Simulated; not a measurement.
## Run report: Sb, single-point calculation

- system: Sb (Cmcm, 2 atoms in the cell)
- method: DFT PBEsol, scalar-relativistic, plane waves, PAW, no spin polarisation

The structure derives from an entry of the Crystallography Open Database. It belongs to a series of runs on one base structure; here: strain -0.0300 x Voigt [1, -1, 0, 0, 0, 0], atoms carried along. Figures and captions count atoms from 1; the log counts them from 0 in places.

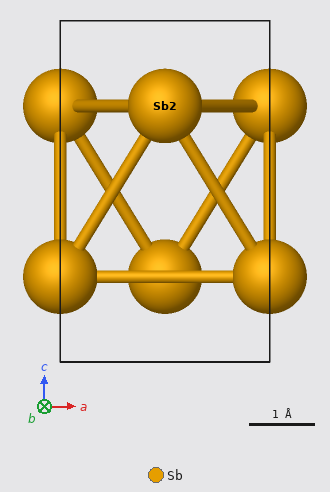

Figure 1. The structure as given in the input (ball-and-stick view of the cell 2 times as large as that of the calculation, set on its symmetry axes, along the b axis; atoms are numbered from 1 in the order of the input). An atom can appear more than once, as a periodic image.

Input file
```yaml
crystal:
  lattice:
    - [3.2679301741, 0.0, 0.0]
    - [-1.6339650871, 3.005168933, 0.0]
    - [0.0, 0.0, 5.33]
  atoms:
    - { symbol: Sb, position: [0.3333333333, 0.6666666667, 0.25] }
    - { symbol: Sb, position: [0.6666666667, 0.3333333333, 0.75] }
basis:
  ecutwfc: 420
kpoints:
  mp_grid: { grid: [18, 18, 10] }
hamiltonian:
  xc: pbesol
scf:
  occupations: { method: gaussian, width: 0.15 }
output:
  forces: true
  stress: true
  eigenvalues: true
  write_density: true
  write_potential: true
  elf: true
  volumetric_format: npy
```

Machine: 1 thread of Arm Neoverse V2, 24 GiB of memory available, shared host.

Command:
```bash
dft run input.yaml --threads 1 --pin off --max-ram 2560MiB --backend cpu --events-out ev --progress --plain --runs-dir out
```

The program's output
```
Engine: dft, aarch64-unknown-linux-gnu
Pseudopotentials: kind: paw
Pseudopotential: Sb, paw, valence charge 15, recommended cutoff 420 eV (normal), Sb.paw
Functional definition: PBEsol
  exchange = pbesol_x
  correlation = pbesol_c
Crystal: 2 atoms, lattice volume = 52.344 Å³
Basis set: ecut = 420 eV, 1031 PW (Γ), exchange–correlation on 48×48×72 points (8 copies of the dense FFT grid, shifted against one another)
Bands: 19, of which v1, the nominal top of the filled ones, is band 15 counted from 1 (14 counted from 0)
Symmetry: 8 space group operations
Space group: Cmcm (ITA 63), of the structure as read, at distance tolerance 3.7e-5 Å
k-points: 546 of 3240
Non-local potential: Sb, projectors of the file, l = 0: 2, l = 1: 2, l = 2: 2, l = 3: 2
PAW form: soft (Blöchl's): semilocal exchange-correlation on the pseudo side does not see the compensation charge
PAW frozen core: Sb, regenerated for the run's functional, and the local potential with it (the file was generated under x = pbe(κ = 0.804, μ = 0.2195149727645171), c = pbe(β = 0.06672455060314922))
PAW one-centre angular grid: Sb, 590 points (default); XC on 64 Gauss nodes
Initial density: superposition of atomic densities (neutral atoms: chi_scale 0, normalization atom), corrected by the library's trained network
Initial wavefunctions: pseudopotential atomic-orbital guess
Functional: x = pbesol(κ = 0.804, μ = 0.12345679012345678), c = pbesol(β = 0.046)
SCF iter   1: F=—  HF=-12815.719575 eV  |F-HF|=—  |Δ(HF+E_count)|=         —  Δρ=2.55e-3  dr2=1.73e-3  ethr=1.77e-3  ⟨swp⟩=5.4  Hψ=48940  notcnv=0
preconditioner: auto → Kerker (q_TF=auto, 2.487 Å⁻¹)  [metal: Δε(μ)=0.000 eV  Ē_g=8.664 eV  σ=0.150 eV  W_gap=0.00  n_scr=22 (ndim 8)  ℏωp=16.2 eV  f_vac=0.000  D(μ)=1.36/eV (n_scr^D=4)]
SCF iter   2: F=—  HF=-12815.717536 eV  |F-HF|=—  |Δ(HF+E_count)|=   2.04e-3  Δρ=1.68e-3  dr2=7.78e-4  ethr=5.78e-6  ⟨swp⟩=2.6  Hψ=22356  notcnv=0
SCF iter   3: F=—  HF=-12815.717453 eV  |F-HF|=—  |Δ(HF+E_count)|=   8.24e-5  Δρ=7.49e-4  dr2=1.40e-4  ethr=2.59e-6  ⟨swp⟩=2.0  Hψ=18436  notcnv=0
SCF iter   4: F=—  HF=-12815.717345 eV  |F-HF|=—  |Δ(HF+E_count)|=   1.08e-4  Δρ=1.13e-4  dr2=3.84e-6  ethr=4.68e-7  ⟨swp⟩=2.0  Hψ=18430  notcnv=0
SCF iter   5: F=—  HF=-12815.717344 eV  |F-HF|=—  |Δ(HF+E_count)|=   1.46e-6  Δρ=5.46e-5  dr2=8.62e-7  ethr=1.28e-8  ⟨swp⟩=1.0  Hψ=10244  notcnv=0
SCF iter   6: F=—  HF=-12815.717343 eV  |F-HF|=—  |Δ(HF+E_count)|=   3.76e-7  Δρ=1.96e-5  dr2=1.05e-7  ethr=2.87e-9  ⟨swp⟩=2.6  Hψ=18947  notcnv=0
SCF iter   7: F=-12815.717343 eV  HF=-12815.717343 eV  |F-HF|=3.71e-9  |Δ(HF+E_count)|=   6.11e-8  Δρ=3.25e-6  dr2=3.43e-9  ethr=3.33e-10  ⟨swp⟩=9.4  Hψ=68785  notcnv=0
SCF 1 converged in 7 iterations: F = -12815.717343 eV  dr2 = 3.43e-9
  greatest PAW one-centre occupation: 0.997 electrons in one spin orbital (limit 2), on the Sb atom at site 1 (counted from 0), in its partial waves of l = 2
```

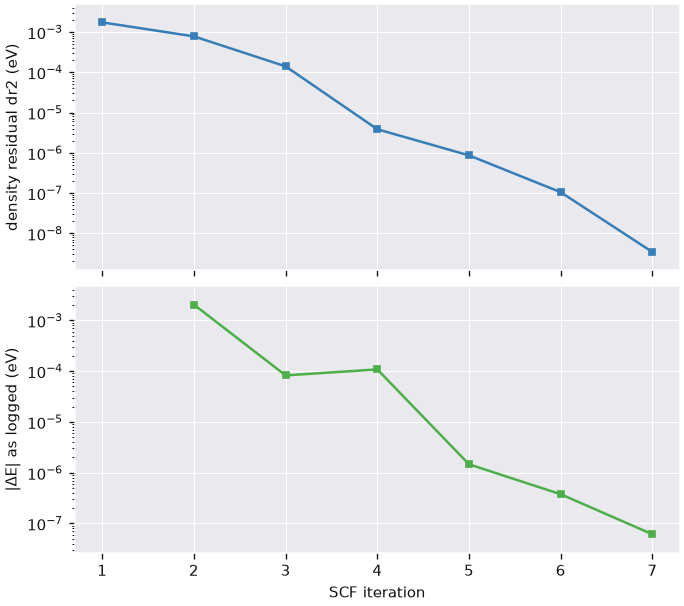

Figure 2. Convergence of the self-consistent field: density residual dr2 and size of the energy change against the SCF iteration. The residual falls at every step.

```
SCF converged after 7 iterations
Free energy (F): -12815.717343 eV
Harris-Foulkes:  -12815.717343 eV  (|F-HF|=3.71e-9)
Internal energy: -12815.702026 eV  (E = F + TS)
E sigma→0 (E₀):  -12815.709685 eV
Entropy (-TS):   -0.015317 eV (-7.659 meV/atom)
Fermi energy:    11.957081 eV
--- Per-component energies (eV) ---
  E_band       = -278.492718
  E_kinetic    = 414.955239
  E_local      = -2827.837986  (includes V_loc(G=0)·N_el)
  E_nonlocal   = 726.838939
  E_hartree    = 1293.286839
  E_xc         = -275.781161
  E_vxc        = -194.214184  (∫ρ·V_xc dr)
  E_paw        = -8997.475129  (= ΣΔE_a)
  E_vpaw       = -984.804557  (= ΣTr[D̂ρ^β])
  E_aug_tail   = -0.000004  (compensation charges beyond the density's cutoff)
  E_ewald      = -3150.352478
  E_core_change = 0.663714  (= ΣΔE_core)
  E_smearing   = -0.015317  (= −TS)
  E_closure    = 0.000000  (closes the sum)
  Σ components = -12815.717343   (vs F -12815.717343, Δ=0.00e0)
--- Forces (eV/Å), atoms counted from 1 ---
  atom   1  Sb    -0.00000000     0.05490121     0.00000000
  atom   2  Sb     0.00000000    -0.05490121     0.00000000
  max |Σ_I F_I| component: 6.94e-18 eV/Å
--- Stress (GPa, compression-positive) ---
        0.160822       0.000000       0.000000
        0.000000      -0.714081       0.000000
        0.000000       0.000000       0.633928
  P = ⅓ Tr σ = 0.0269 GPa (0.269 kbar)
--- Band table (eV; the first three rows and the last of 546) ---
  k-point 0: bands = ["-17.2577", "-17.2552", "-17.2359", "-17.2355", "-17.2315", "-17.2307", "-17.2200", "-17.2163", "-17.1684", "-17.1659", "-1.1868", "3.0464", "6.0399", "14.8816", "15.7367", "16.6037", "17.5811", "18.0151", "19.6167"]
  k-point 1: bands = ["-17.2583", "-17.2553", "-17.2388", "-17.2366", "-17.2334", "-17.2253", "-17.2173", "-17.2165", "-17.1691", "-17.1666", "-1.1332", "2.7307", "6.4618", "14.9218", "15.7783", "16.5720", "17.4810", "17.5389", "19.6386"]
  k-point 2: bands = ["-17.2595", "-17.2556", "-17.2415", "-17.2385", "-17.2357", "-17.2202", "-17.2166", "-17.2092", "-17.1714", "-17.1687", "-0.9727", "2.0742", "7.4358", "15.0360", "15.9007", "16.2331", "16.4720", "17.4123", "19.7052"]
  k-point 545: bands = ["-17.2624", "-17.2624", "-17.2215", "-17.2215", "-17.2141", "-17.2141", "-17.1856", "-17.1856", "-17.1533", "-17.1533", "3.3267", "3.3267", "7.7828", "7.7828", "10.2445", "10.2445", "14.7690", "14.7690", "19.9207"]
```

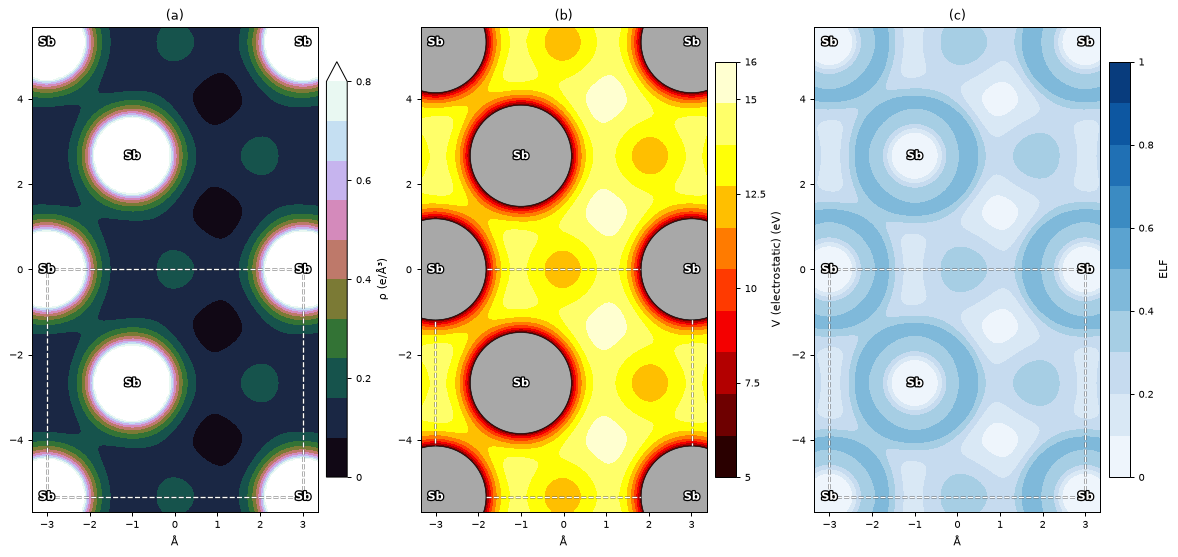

Figure 3. (a) valence electron density; (b) electrostatic potential (local pseudopotential plus Hartree) felt by an electron; (c) electron localisation function on the (100) plane of the conventional cell. Grey discs, where drawn, cover atomic cores. Atoms in the plane: Sb. Sb–Sb (3.33 Å): the density is about 0.17 e/Å³ at the midpoint; the ELF is about 0.35 at the midpoint (metallic bonding. Away from the nuclei the density in this plane falls to 0.06 e/Å³ at its lowest. Outside the cores the potential energy rises away from the atoms and is highest about 2.3 Å from the nearest atoms; outside the discs it spans about 10 eV, and its zero is arbitrary. In a PAW calculation such maps are meaningful between the atoms, not at the nuclei.

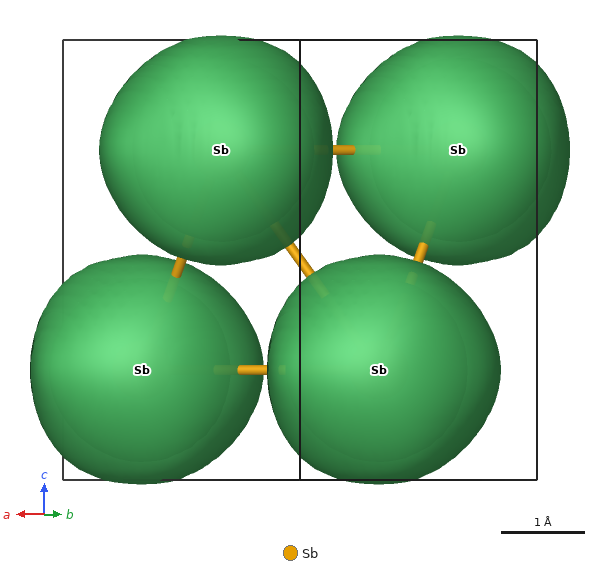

Figure 4. Isosurface of the electron localisation function at 0.4 (green), seen along [110]. Core shells and regions of very low density are left out. Sticks mark near contacts. The outline is the cell set on symmetry axes. Values along some short contacts: Sb–Sb (3.33 Å): the ELF is about 0.35 at the midpoint, as expected for nearly free electrons, as in a simple metal.

Results in brief

```csv
quantity,value
outcome,converged
space group (tolerance 0.01 Å),Cmcm (63)
electrons treated,30
free energy,−12815.7173 eV
Fermi energy,11.957 eV
gap on the k-point mesh,none (metallic)
pressure,0.03 GPa
largest force (length of the vector),0.055 eV/Å
wall time,28 s
peak memory,0.63 GiB
```
